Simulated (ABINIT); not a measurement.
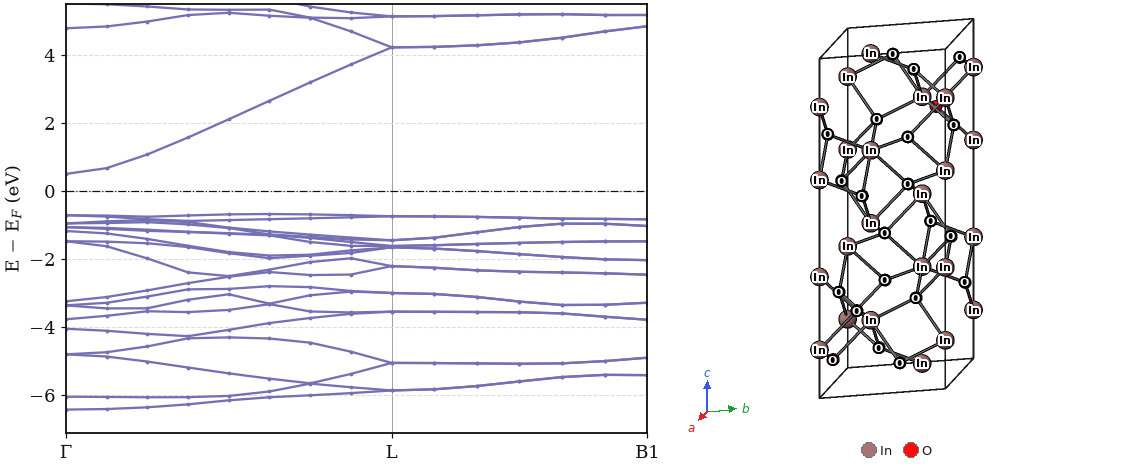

Band structure, beside the structure. Energies are counted from the Fermi level.

Structure: corundum-type In2O3, space group R-3c, 10 atoms in the primitive cell; a = 5.487 Å, c = 14.510 Å (hexagonal axes).

ABINIT 10.8.3 (patched build); PBEsol, JTH PAW PBE v2.0, no spin polarisation, no spin-orbit coupling, 5×5×5 k mesh, 626 eV cutoff, Fermi-Dirac smearing of 0.05 eV.

### What does the band structure say about the gap?

A semiconductor. The gap along this path is 1.18 eV, from the valence-band top between Γ and L to the conduction-band bottom at Γ; the smallest direct gap, at Γ, is only slightly larger at 1.21 eV. At Γ the top valence band lies only 0.03 eV lower.

### How much do the top valence band and the lowest conduction band disperse along the path?

The top valence band spans 0.2 eV and the lowest conduction band 4.3 eV; the flat valence band points to heavy, poorly mobile holes.

### What are the direct gaps at Γ, B1 and L?

The direct gaps are 1.21 eV at Γ, 5.68 eV at B1 and 4.97 eV at L.

The PAW data sets were made with another functional. LDA, GGA and most meta-GGA functionals understate gaps. The usual form of In2O3 is bixbyite. In reduced coordinates of the cell that was run, L is (0.5, 0, 0) and B1 is (0.5, 0.238, −0.238).

The PBEsol band structure behind this (10 atoms in its input) took 7.6 min of wall time on one thread of Arm Neoverse V1. Command: `abinit run.abi > log 2>&1`. The host was shared with other jobs, which can slow a run.
